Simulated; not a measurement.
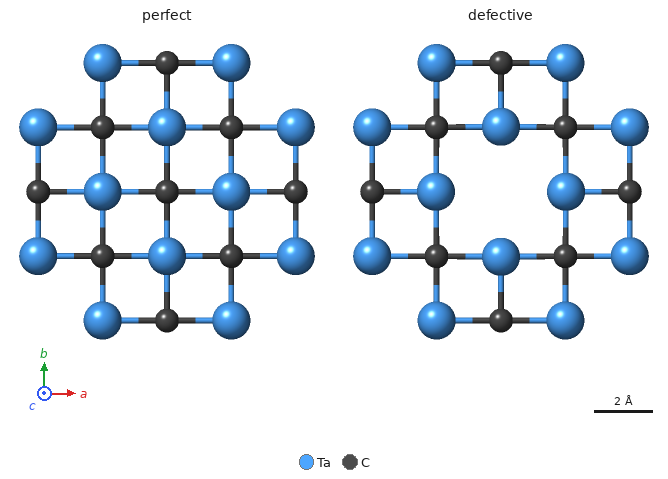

Left: perfect TaC. Right: the same region with one point defect, after relaxing the atoms in a supercell of 32 sites. Style: ball-and-stick. Shown: the atoms within 5.4 Å of one point, in a slice 4.2 Å thick across the line of sight, along the c axis.

All numbers below come from DFT PBE, scalar-relativistic, plane waves, PAW. (plane-wave cutoff 420 eV; k-point mesh 4 × 4 × 4; occupations gaussian; smearing width 0.1 eV; mesh shifted by (0.5, 0.5, 0.5); no spin polarisation) The cell is small and the k-mesh coarse, so the numbers are rough. The axes drawn are those of the host's conventional cell.

Which defect is it?

Answer. A carbon atom is taken out (a vacancy).

The charge state of the cell is 0.

How does the lattice respond?

Answer. Around the empty C site the host had 6 Ta at 2.24 Å; after relaxation the nearest atoms are 6 Ta at 2.26 Å. Relaxing the atoms from the host's sites lowers the energy by 0.02 eV. At a tolerance of 0.02 Å the relaxed supercell has space group Im-3m.

Wall-clock times, where recorded: PBE single point (32 atoms), 5.3 s; PBE relaxation (31 atoms), 19 s. They ran on 4 threads of Intel Xeon Platinum 8259CL (Skylake/Cascade Lake). This isn't a like-for-like benchmark. The machines were shared, and the program was a development build.
